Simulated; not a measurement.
Consider Pt.

Input file:

```
crystal:
  lattice:
    - [3.0343935762, 0.0, 0.0]
    - [-1.5171967881, 2.0306205761, 0.0]
    - [0.0, 0.0, 4.7813829983]
  atoms:
    - { symbol: Pt, position: [0.6666666667, 0.3333333333, 0.75] }
    - { symbol: Pt, position: [0.3333333333, 0.6666666667, 0.25] }
basis:
  ecutwfc: 420
kpoints:
  mp_grid: { grid: [18, 18, 10] }
hamiltonian:
  xc: pbe
scf:
  occupations: { method: gaussian, width: 0.15 }
output:
  forces: true
  stress: true
  eigenvalues: true
  write_density: true
  write_potential: true
  elf: true
  volumetric_format: npy
```

Command:

```sh
dft run input.yaml --threads 1 --pin off --max-ram 2048MiB --backend cpu --events-out ev --progress --plain --runs-dir out
```

Below, planes, directions and counts refer to the conventional cell (a = 3.03 Å, b = 4.06 Å, c = 4.78 Å, α = 90.00°, β = 90.00°, γ = 90.00°).

Space group Cmcm; a structure from a database of computed crystals, not necessarily the ambient phase; changed on purpose from its base cell (normal strain along x +0.1000, normal strain along y -0.1500); computed pressure about 33 GPa in this cell.

The calculation used DFT PBE, scalar-relativistic, plane waves, PAW.

What will maps of the valence pseudo-density and electron localisation function show?

Answer. Pt–Pt (2.53 Å): the density is about 0.58 e/Å³ at the midpoint; the ELF is about 0.30 at the midpoint.

Metal or insulator at this level of theory?

Answer. It has no gap at the Fermi level at this level of theory.

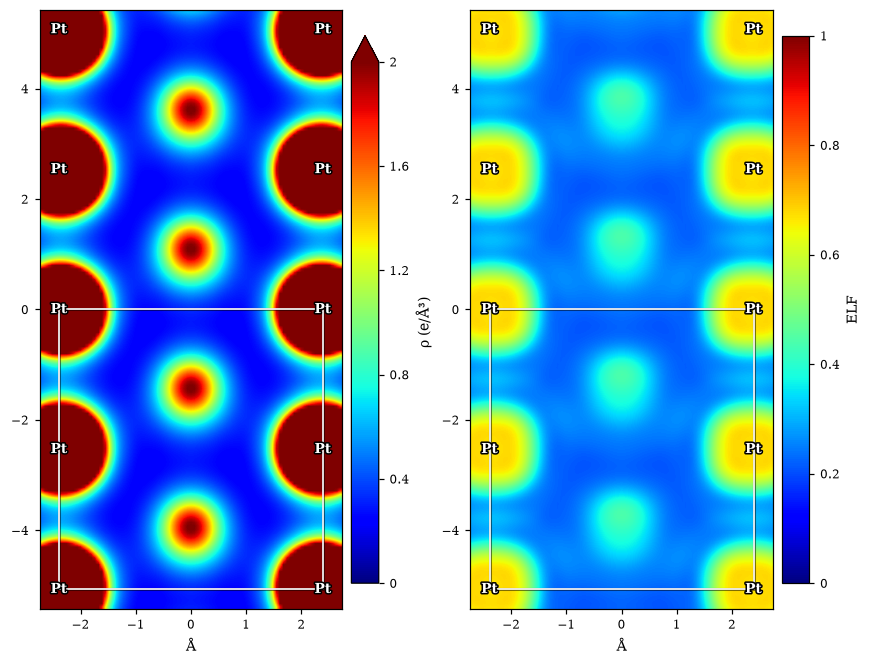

Computed valence pseudo-density and electron localisation function on the (110) plane of the conventional cell, in this order. Atoms just off the plane (Pt, 0.8 Å away) can leave unmarked features too.

The density is the valence pseudo-density of a PAW calculation; it isn't the true density close to the nuclei.

Time and hardware: the PBE single point behind this (2 atoms in its input) took 9.3 s of wall time on one thread of Intel Xeon 6975P-C (Granite Rapids), with a peak memory of 0.57 GiB. The host was shared with other jobs. The program was a development build.
